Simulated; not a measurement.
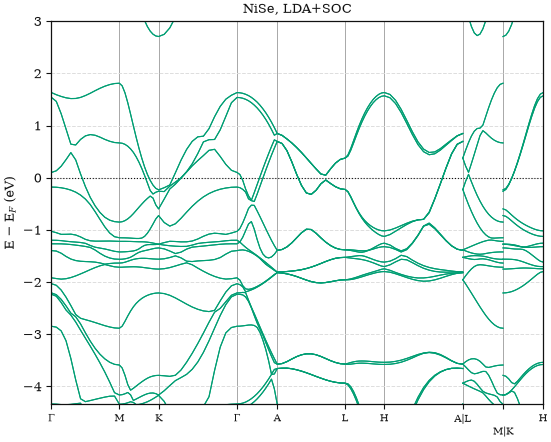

Band structure. Energies are counted from the Fermi level.

### Which Bravais lattice do the labels of the path belong to?

A hexagonal (primitive) lattice: the path Γ–M–K–Γ–A–L–H–A|L–M|K–H runs through the special points of its Brillouin zone.

Structure: NiAs-type NiSe, space group P6_3/mmc (No. 194), 4 atoms in the cell; a = 3.661 Å, c = 5.356 Å (hexagonal axes).

LDA, built-in PAW, non-collinear spin, ferromagnetic start that ends with little or no moment, spin-orbit coupling, 6×6×4 k mesh, 420 eV cutoff, Fermi-Dirac smearing of 0.05 eV.

### Does this material conduct, going by its bands?

A metal: bands cross the Fermi level along this path.

### Which levels at M lie nearest to the Fermi level?

At M the nearest levels lie 0.85 eV below and 0.67 eV above the Fermi level.

The PAW data sets were made with another functional. The k mesh is thin for a metal, so its Fermi level is uncertain. The cell is at −10 GPa in this functional. Bands are joined in order of energy, so crossings between the computed points show as kinks or gaps.

Cost: the LDA band structure with spin-orbit coupling behind this (4 atoms in its input) took 72 s on 2 threads of Intel Xeon Platinum 8488C (Sapphire Rapids), with a peak memory of 1 GiB. The host was shared with other jobs. The program was a development build.
